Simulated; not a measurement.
# Run report: P, geometry relaxation (part 1 of 2)

P (2 atoms in the cell), computed with DFT PBE+D3(BJ), scalar-relativistic, plane waves, PAW, no spin polarisation.

The structure derives from an entry of the Crystallography Open Database. It belongs to a series of runs on one base structure; here: 6 of 6 Na taken out, relaxed. Figures and captions count atoms from 1; the log counts them from 0 in places.

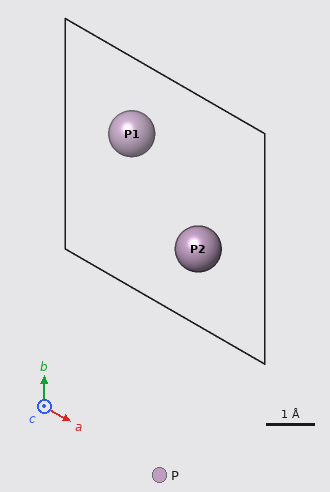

Fig. 1: The input geometry (ball-and-stick view of the cell of the calculation, along the c axis; atoms are numbered from 1 in the order of the input).

The input:
```yaml
crystal:
  lattice:
    - [4.85811029, 0.0, 0.0]
    - [-2.429055145, 4.2072469255, 0.0]
    - [0.0, 0.0, 8.6394408405]
  atoms:
    - { symbol: P, position: [0.3333333333, 0.6666666667, 0.25] }
    - { symbol: P, position: [0.6666666667, 0.3333333333, 0.75] }
basis:
  ecutwfc: 420
kpoints:
  mp_grid: { grid: [6, 6, 2] }
hamiltonian:
  xc: pbe
  dispersion: d3bj
scf:
  occupations: { method: gaussian, width: 0.1 }
output:
  forces: true
  stress: true
  eigenvalues: true
relax:
  adjacent_minimum: "off"
  f_tol: 0.0325
  max_steps: 70
  cell: { stress_tol: 0.24 }
```

Machine: 2 threads of Intel Xeon @ 2.60GHz (Ice Lake), 24 GiB of memory available, shared host.

Launched with:
```bash
dft run input.yaml --threads 2 --pin off --max-ram 5120MiB --backend cpu --events-out ev --progress --plain --runs-dir out
```

What the program printed:
```
Engine: dft, x86_64-unknown-linux-gnu
Pseudopotentials: kind: paw
Pseudopotential: P, paw, valence charge 5, recommended cutoff 420 eV (normal), P.paw
Functional definition: PBE
  parameter kappa = 0.804
  parameter beta = 0.06672455060314922
  exchange = pbe_x(kappa = kappa, mu = beta*pi^2/3)
  correlation = pbe_c(beta = beta)
Crystal: 2 atoms, lattice volume = 176.584 Å³
Basis set: ecut = 420 eV, 3443 PW (Γ), exchange–correlation on 72×72×120 points (8 copies of the dense FFT grid, shifted against one another)
Bands: 9, of which v1, the nominal top of the filled ones, is band 5 counted from 1 (4 counted from 0)
Symmetry: 24 space group operations
Space group: P63/mmc (ITA 194), of the structure as read, at distance tolerance 5.6e-5 Å
k-points: 14 of 72
Non-local potential: P, projectors of the file, l = 0: 2, l = 1: 2, l = 2: 2
PAW form: soft (Blöchl's): semilocal exchange-correlation on the pseudo side does not see the compensation charge
PAW one-centre angular grid: P, 110 points (default); XC on 64 Gauss nodes
Initial density: superposition of atomic densities (neutral atoms: chi_scale 0, normalization atom), corrected by the library's trained network
Initial wavefunctions: pseudopotential atomic-orbital guess
Functional: x = pbe(κ = 0.804, μ = 0.2195149727645171), c = pbe(β = 0.06672455060314922)
SCF iter   1: F=—  HF=-1502.185962 eV  |F-HF|=—  |Δ(HF+E_count)|=         —  Δρ=4.34e-3  dr2=8.74e-2  ethr=1.77e-3  ⟨swp⟩=5.5  Hψ=829  notcnv=0
preconditioner: auto → LDOS  [metal: Δε(μ)=0.031 eV  Ē_g=5.191 eV  σ=0.100 eV  W_gap=0.17  n_scr=22 (ndim 8)  ℏωp=8.8 eV  f_vac=0.103  D(μ)=14.58/eV (n_scr^D=148)  β→1.0]
SCF iter   2: F=—  HF=-1502.166770 eV  |F-HF|=—  |Δ(HF+E_count)|=   1.92e-2  Δρ=3.35e-3  dr2=3.40e-2  ethr=8.74e-4  ⟨swp⟩=2.9  Hψ=294  notcnv=0
SCF iter   3: F=—  HF=-1502.165461 eV  |F-HF|=—  |Δ(HF+E_count)|=   1.31e-3  Δρ=4.04e-3  dr2=3.14e-2  ethr=3.40e-4  ⟨swp⟩=2.0  Hψ=169  notcnv=0
SCF iter   4: F=—  HF=-1502.160532 eV  |F-HF|=—  |Δ(HF+E_count)|=   4.93e-3  Δρ=2.83e-4  dr2=1.70e-4  ethr=3.14e-4  ⟨swp⟩=1.8  Hψ=170  notcnv=0
SCF iter   5: F=—  HF=-1502.160914 eV  |F-HF|=—  |Δ(HF+E_count)|=   3.82e-4  Δρ=3.55e-5  dr2=1.82e-6  ethr=1.70e-6  ⟨swp⟩=2.1  Hψ=202  notcnv=0
SCF iter   6: F=—  HF=-1502.160912 eV  |F-HF|=—  |Δ(HF+E_count)|=   1.68e-6  Δρ=3.69e-6  dr2=3.79e-8  ethr=1.00e-9  ⟨swp⟩=5.9  Hψ=816  notcnv=0
SCF iter   7: F=-1502.160912 eV  HF=-1502.160912 eV  |F-HF|=4.69e-9  |Δ(HF+E_count)|=   1.01e-7  Δρ=1.04e-6  dr2=4.46e-9  ethr=3.79e-10  ⟨swp⟩=3.0  Hψ=487  notcnv=0
SCF 1 converged in 7 iterations: F = -1502.160912 eV  dr2 = 4.46e-9
  greatest PAW one-centre occupation: 0.852 electrons in one spin orbital (limit 2), on the P atom at site 1 (counted from 0), in its partial waves of l = 0
relax step   1: F+E_penalty+E_count = -1502.16091228 eV  Δ(F+E_penalty+E_count) = +0.000e0 eV  max|allowed force component| = 1.388e-17 eV/Å  Δτ_max = 0.0000 Å  P = -2.474 GPa  Ω = 176.584 Å³  (7 SCF iters, dr2 threshold 1.00e-7 eV, accepted)
Crystal: 2 atoms, lattice volume = 161.529 Å³
Basis set: ecut = 420 eV, 3143 PW (Γ), exchange–correlation on 72×72×120 points (8 copies of the dense FFT grid, shifted against one another)
Initial density: handed on by an earlier stage of this run
Initial wavefunctions: those handed on with the density
iter 1 solved again at ethr=3.12e-5 eV; its pass at ethr=3.10e-3 eV (dr2=3.12e-3 eV) is discarded
SCF iter   1: F=—  HF=-1502.429897 eV  |F-HF|=—  |Δ(HF+E_count)|=         —  Δρ=8.27e-4  dr2=2.75e-3  ethr=3.12e-5  ⟨swp⟩=1.9  Hψ=1137  notcnv=0
preconditioner: auto → LDOS  [metal: Δε(μ)=0.021 eV  Ē_g=5.323 eV  σ=0.100 eV  W_gap=0.12  n_scr=22 (ndim 8)  ℏωp=9.2 eV  f_vac=0.034  D(μ)=12.88/eV (n_scr^D=136)  β→1.0]
SCF iter   2: F=—  HF=-1502.429611 eV  |F-HF|=—  |Δ(HF+E_count)|=   2.86e-4  Δρ=7.01e-4  dr2=1.19e-3  ethr=2.75e-5  ⟨swp⟩=2.0  Hψ=187  notcnv=0
SCF iter   3: F=—  HF=-1502.429601 eV  |F-HF|=—  |Δ(HF+E_count)|=   1.05e-5  Δρ=6.79e-4  dr2=8.59e-4  ethr=1.19e-5  ⟨swp⟩=1.2  Hψ=136  notcnv=0
SCF iter   4: F=—  HF=-1502.429481 eV  |F-HF|=—  |Δ(HF+E_count)|=   1.20e-4  Δρ=2.68e-5  dr2=1.47e-6  ethr=8.59e-6  ⟨swp⟩=2.0  Hψ=192  notcnv=0
SCF iter   5: F=—  HF=-1502.429476 eV  |F-HF|=—  |Δ(HF+E_count)|=   5.15e-6  Δρ=7.29e-6  dr2=8.24e-8  ethr=2.00e-9  ⟨swp⟩=7.2  Hψ=831  notcnv=0
SCF iter   6: F=-1502.429476 eV  HF=-1502.429476 eV  |F-HF|=1.16e-9  |Δ(HF+E_count)|=   2.07e-7  Δρ=1.28e-6  dr2=4.07e-9  ethr=8.24e-10  ⟨swp⟩=2.4  Hψ=457  notcnv=0
SCF 2 converged in 6 iterations: F = -1502.429476 eV  dr2 = 4.07e-9
[... from here on the iterations of each SCF are left out, up to the last one ...]
relax step   2: F+E_penalty+E_count = -1502.42947575 eV  Δ(F+E_penalty+E_count) = -2.686e-1 eV  max|allowed force component| = 2.313e-18 eV/Å  Δτ_max = 0.0000 Å  P = -3.101 GPa  Ω = 161.529 Å³  energy of the carried Pulay correction = +2.752e-4 eV  (6 SCF iters, dr2 threshold 2.00e-7 eV, accepted)
Crystal: 2 atoms, lattice volume = 140.814 Å³
Basis set: ecut = 420 eV, 2769 PW (Γ), exchange–correlation on 72×72×120 points (8 copies of the dense FFT grid, shifted against one another)
preconditioner: auto → LDOS  [metal: Δε(μ)=0.061 eV  Ē_g=5.505 eV  σ=0.100 eV  W_gap=0.31  n_scr=10 (ndim 8)  ℏωp=9.9 eV  f_vac=0.016  D(μ)=10.27/eV (n_scr^D=122)  β→1.0]
SCF 3 converged in 6 iterations: F = -1502.917289 eV  dr2 = 2.48e-9
relax step   3: F+E_penalty+E_count = -1502.91728852 eV  Δ(F+E_penalty+E_count) = -4.878e-1 eV  max|allowed force component| = 1.619e-17 eV/Å  Δτ_max = 0.0000 Å  P = -4.299 GPa  Ω = 140.814 Å³  energy of the carried Pulay correction = +6.969e-4 eV  (6 SCF iters, dr2 threshold 2.00e-7 eV, accepted)
Crystal: 2 atoms, lattice volume = 121.910 Å³
Basis set: ecut = 420 eV, 2349 PW (Γ), exchange–correlation on 72×72×120 points (8 copies of the dense FFT grid, shifted against one another)
preconditioner: auto → Kerker (q_TF=auto, 1.798 Å⁻¹)  [metal: Δε(μ)=0.066 eV  Ē_g=5.710 eV  σ=0.100 eV  W_gap=0.33  n_scr=10 (ndim 8)  ℏωp=10.6 eV  f_vac=0.002  D(μ)=8.58/eV (n_scr^D=98)]
SCF 4 converged in 6 iterations: F = -1503.532034 eV  dr2 = 9.98e-8
relax step   4: F+E_penalty+E_count = -1503.53203415 eV  Δ(F+E_penalty+E_count) = -6.147e-1 eV  max|allowed force component| = 4.626e-18 eV/Å  Δτ_max = 0.0000 Å  P = -5.875 GPa  Ω = 121.910 Å³  energy of the carried Pulay correction = +1.133e-3 eV  (6 SCF iters, dr2 threshold 2.00e-7 eV, accepted)
Crystal: 2 atoms, lattice volume = 104.867 Å³
Basis set: ecut = 420 eV, 2077 PW (Γ), exchange–correlation on 72×72×120 points (8 copies of the dense FFT grid, shifted against one another)
preconditioner: auto → Kerker (q_TF=auto, 1.844 Å⁻¹)  [metal: Δε(μ)=0.055 eV  Ē_g=5.880 eV  σ=0.100 eV  W_gap=0.28  n_scr=10 (ndim 8)  ℏωp=11.5 eV  f_vac=0.000  D(μ)=7.84/eV (n_scr^D=86)]
SCF 5 converged in 6 iterations: F = -1504.285895 eV  dr2 = 6.27e-8
relax step   5: F+E_penalty+E_count = -1504.28589455 eV  Δ(F+E_penalty+E_count) = -7.539e-1 eV  max|allowed force component| = 2.313e-18 eV/Å  Δτ_max = 0.0000 Å  P = -7.861 GPa  Ω = 104.867 Å³  energy of the carried Pulay correction = +1.576e-3 eV  (6 SCF iters, dr2 threshold 2.00e-7 eV, accepted)
Crystal: 2 atoms, lattice volume = 89.624 Å³
Basis set: ecut = 420 eV, 1765 PW (Γ), exchange–correlation on 72×72×120 points (8 copies of the dense FFT grid, shifted against one another)
preconditioner: auto → none  [insulator: Δε(μ)=0.137 eV  Ē_g=6.208 eV  σ=0.100 eV  W_gap=0.56  n_scr=4 (ndim 8)  ℏωp=12.4 eV  f_vac=0.000  D(μ)=7.73/eV (n_scr^D=98)  ε∞_Penn≈5.0]
SCF 6 converged in 6 iterations: F = -1505.183455 eV  dr2 = 2.65e-10
relax step   6: F+E_penalty+E_count = -1505.18345504 eV  Δ(F+E_penalty+E_count) = -8.976e-1 eV  max|allowed force component| = 3.469e-18 eV/Å  Δτ_max = 0.0000 Å  P = -10.221 GPa  Ω = 89.624 Å³  energy of the carried Pulay correction = +2.019e-3 eV  (6 SCF iters, dr2 threshold 2.00e-7 eV, accepted)
Crystal: 2 atoms, lattice volume = 76.118 Å³
Basis set: ecut = 420 eV, 1505 PW (Γ), exchange–correlation on 72×72×120 points (8 copies of the dense FFT grid, shifted against one another)
preconditioner: auto → none  [insulator: Δε(μ)=0.248 eV  Ē_g=6.612 eV  σ=0.100 eV  W_gap=0.62  n_scr=4 (ndim 8)  ℏωp=13.5 eV  f_vac=0.000  D(μ)=7.48/eV (n_scr^D=98)  ε∞_Penn≈5.1]
SCF 7 converged in 6 iterations: F = -1506.207241 eV  dr2 = 6.70e-11
relax step   7: F+E_penalty+E_count = -1506.20724056 eV  Δ(F+E_penalty+E_count) = -1.024e0 eV  max|allowed force component| = 6.939e-18 eV/Å  Δτ_max = 0.0000 Å  P = -12.632 GPa  Ω = 76.118 Å³  energy of the carried Pulay correction = +2.452e-3 eV  (6 SCF iters, dr2 threshold 2.00e-7 eV, accepted)
Crystal: 2 atoms, lattice volume = 64.199 Å³
Basis set: ecut = 420 eV, 1259 PW (Γ), exchange–correlation on 72×72×120 points (8 copies of the dense FFT grid, shifted against one another)
preconditioner: auto → none  [insulator: Δε(μ)=0.385 eV  Ē_g=7.117 eV  σ=0.100 eV  W_gap=0.54  n_scr=4 (ndim 8)  ℏωp=14.7 eV  f_vac=0.000  D(μ)=5.81/eV (n_scr^D=68)  ε∞_Penn≈5.2]
SCF 8 converged in 6 iterations: F = -1507.323352 eV  dr2 = 3.25e-12
relax step   8: F+E_penalty+E_count = -1507.32335168 eV  Δ(F+E_penalty+E_count) = -1.116e0 eV  max|allowed force component| = 1.561e-17 eV/Å  Δτ_max = 0.0000 Å  P = -15.148 GPa  Ω = 64.199 Å³  energy of the carried Pulay correction = +2.867e-3 eV  (6 SCF iters, dr2 threshold 2.00e-7 eV, accepted)
Crystal: 2 atoms, lattice volume = 53.664 Å³
Basis set: ecut = 420 eV, 1019 PW (Γ), exchange–correlation on 72×72×120 points (8 copies of the dense FFT grid, shifted against one another)
preconditioner: auto → none  [metal: Δε(μ)=0.065 eV  Ē_g=7.818 eV  σ=0.100 eV  W_gap=0.34  n_scr=4 (ndim 8)  ℏωp=16.0 eV  f_vac=0.000  D(μ)=5.13/eV (n_scr^D=56)]
SCF 9 converged in 6 iterations: F = -1508.408012 eV  dr2 = 1.30e-11
relax step   9: F+E_penalty+E_count = -1508.40801177 eV  Δ(F+E_penalty+E_count) = -1.085e0 eV  max|allowed force component| = 4.452e-17 eV/Å  Δτ_max = 0.0000 Å  P = -12.956 GPa  Ω = 53.664 Å³  energy of the carried Pulay correction = +3.258e-3 eV  (6 SCF iters, dr2 threshold 2.00e-7 eV, accepted)
Crystal: 2 atoms, lattice volume = 43.097 Å³
Basis set: ecut = 420 eV, 837 PW (Γ), exchange–correlation on 72×72×120 points (8 copies of the dense FFT grid, shifted against one another)
preconditioner: auto → none  [insulator: Δε(μ)=0.174 eV  Ē_g=8.693 eV  σ=0.100 eV  W_gap=0.60  n_scr=4 (ndim 8)  ℏωp=17.9 eV  f_vac=0.000  D(μ)=4.74/eV (n_scr^D=50)  ε∞_Penn≈5.2]
SCF 10 converged in 6 iterations: F = -1509.402423 eV  dr2 = 9.30e-12
relax step  10: F+E_penalty+E_count = -1509.40242312 eV  Δ(F+E_penalty+E_count) = -9.944e-1 eV  max|allowed force component| = 3.701e-17 eV/Å  Δτ_max = 0.0000 Å  P = -16.075 GPa  Ω = 43.097 Å³  energy of the carried Pulay correction = +3.664e-3 eV  (6 SCF iters, dr2 threshold 2.00e-7 eV, accepted)
Crystal: 2 atoms, lattice volume = 35.233 Å³
Basis set: ecut = 420 eV, 733 PW (Γ), exchange–correlation on 72×72×120 points (8 copies of the dense FFT grid, shifted against one another)
preconditioner: auto → none  [insulator: Δε(μ)=0.431 eV  Ē_g=9.774 eV  σ=0.100 eV  W_gap=0.84  n_scr=4 (ndim 8)  ℏωp=19.8 eV  f_vac=0.000  D(μ)=1.23/eV (n_scr^D=4)  ε∞_Penn≈5.1]
SCF 11 converged in 6 iterations: F = -1510.118439 eV  dr2 = 1.04e-11
relax step  11: F+E_penalty+E_count = -1510.11843930 eV  Δ(F+E_penalty+E_count) = -7.160e-1 eV  max|allowed force component| = 1.203e-16 eV/Å  Δτ_max = 0.0000 Å  P = -10.843 GPa  Ω = 35.233 Å³  energy of the carried Pulay correction = +3.965e-3 eV  (6 SCF iters, dr2 threshold 2.00e-7 eV, accepted)
Crystal: 2 atoms, lattice volume = 31.370 Å³
Basis set: ecut = 420 eV, 637 PW (Γ), exchange–correlation on 72×72×120 points (8 copies of the dense FFT grid, shifted against one another)
preconditioner: auto → none  [insulator: Δε(μ)=0.161 eV  Ē_g=10.349 eV  σ=0.100 eV  W_gap=0.61  n_scr=2 (ndim 8)  ℏωp=21.0 eV  f_vac=0.000  D(μ)=0.54/eV (n_scr^D=2)  ε∞_Penn≈5.1]
SCF 12 converged in 6 iterations: F = -1510.455793 eV  dr2 = 4.15e-13
relax step  12: F+E_penalty+E_count = -1510.45579257 eV  Δ(F+E_penalty+E_count) = -3.374e-1 eV  max|allowed force component| = 1.850e-17 eV/Å  Δτ_max = 0.0000 Å  P = -7.264 GPa  Ω = 31.370 Å³  energy of the carried Pulay correction = +4.109e-3 eV  (6 SCF iters, dr2 threshold 2.00e-7 eV, accepted)
Crystal: 2 atoms, lattice volume = 27.965 Å³
Basis set: ecut = 420 eV, 551 PW (Γ), exchange–correlation on 72×72×120 points (8 copies of the dense FFT grid, shifted against one another)
preconditioner: auto → none  [insulator: Δε(μ)=0.207 eV  Ē_g=10.960 eV  σ=0.100 eV  W_gap=0.86  n_scr=2 (ndim 8)  ℏωp=22.2 eV  f_vac=0.000  D(μ)=1.28/eV (n_scr^D=10)  ε∞_Penn≈5.1]
SCF 13 converged in 6 iterations: F = -1510.559766 eV  dr2 = 3.44e-13
relax step  13: F+E_penalty+E_count = -1510.55976550 eV  Δ(F+E_penalty+E_count) = -1.040e-1 eV  max|allowed force component| = 0.000e0 eV/Å  Δτ_max = 0.0000 Å  P = +0.746 GPa  Ω = 27.965 Å³  energy of the carried Pulay correction = +4.229e-3 eV  (6 SCF iters, dr2 threshold 2.00e-7 eV, accepted)
Crystal: 2 atoms, lattice volume = 28.226 Å³
preconditioner: auto → none  [insulator: Δε(μ)=0.211 eV  Ē_g=10.973 eV  σ=0.100 eV  W_gap=0.84  n_scr=2 (ndim 8)  ℏωp=22.1 eV  f_vac=0.000  D(μ)=0.98/eV (n_scr^D=4)  ε∞_Penn≈5.1]
SCF 14 converged in 6 iterations: F = -1510.565501 eV  dr2 = 4.63e-14
relax step  14: F+E_penalty+E_count = -1510.56550111 eV  Δ(F+E_penalty+E_count) = -5.736e-3 eV  max|allowed force component| = 5.551e-17 eV/Å  Δτ_max = 0.0000 Å  P = +0.361 GPa  Ω = 28.226 Å³  energy of the carried Pulay correction = +4.219e-3 eV  (6 SCF iters, dr2 threshold 2.00e-7 eV, accepted)
Crystal: 2 atoms, lattice volume = 28.335 Å³
eigensolver tolerance schedule calibrated: the retry pair's looser diagonalisation under-reported the residual by θ = 0.41 (0.11/decade); ethr = c·dr2/N_el runs at the constant in force after the calibration composes with the one it found (an armed cap, an earlier calibration), c = 8.1e-2
preconditioner: auto → none  [insulator: Δε(μ)=0.228 eV  Ē_g=10.919 eV  σ=0.100 eV  W_gap=0.89  n_scr=2 (ndim 8)  ℏωp=22.1 eV  f_vac=0.000  D(μ)=1.13/eV (n_scr^D=4)  ε∞_Penn≈5.1]
SCF 15 converged in 6 iterations: F = -1510.567865 eV  dr2 = 9.82e-15
relax step  15: F+E_penalty+E_count = -1510.56786457 eV  Δ(F+E_penalty+E_count) = -2.363e-3 eV  max|allowed force component| = 4.626e-17 eV/Å  Δτ_max = 0.0000 Å  P = -0.188 GPa  Ω = 28.335 Å³  energy of the carried Pulay correction = +4.216e-3 eV  (6 SCF iters, dr2 threshold 2.00e-7 eV, accepted)
Crystal: 2 atoms, lattice volume = 28.276 Å³
preconditioner: auto → none  [insulator: Δε(μ)=0.232 eV  Ē_g=10.932 eV  σ=0.100 eV  W_gap=0.90  n_scr=2 (ndim 8)  ℏωp=22.1 eV  f_vac=0.000  D(μ)=1.12/eV (n_scr^D=4)  ε∞_Penn≈5.1]
SCF 16 converged in 6 iterations: F = -1510.567910 eV  dr2 = 6.76e-16
```

Cost: the PBE+D3(BJ) cell relaxation behind this (2 atoms in its input) needed 13 s of wall time on 2 threads of Intel Xeon at 2.6 GHz (Ice Lake). The machine was shared, and the program was a development build.
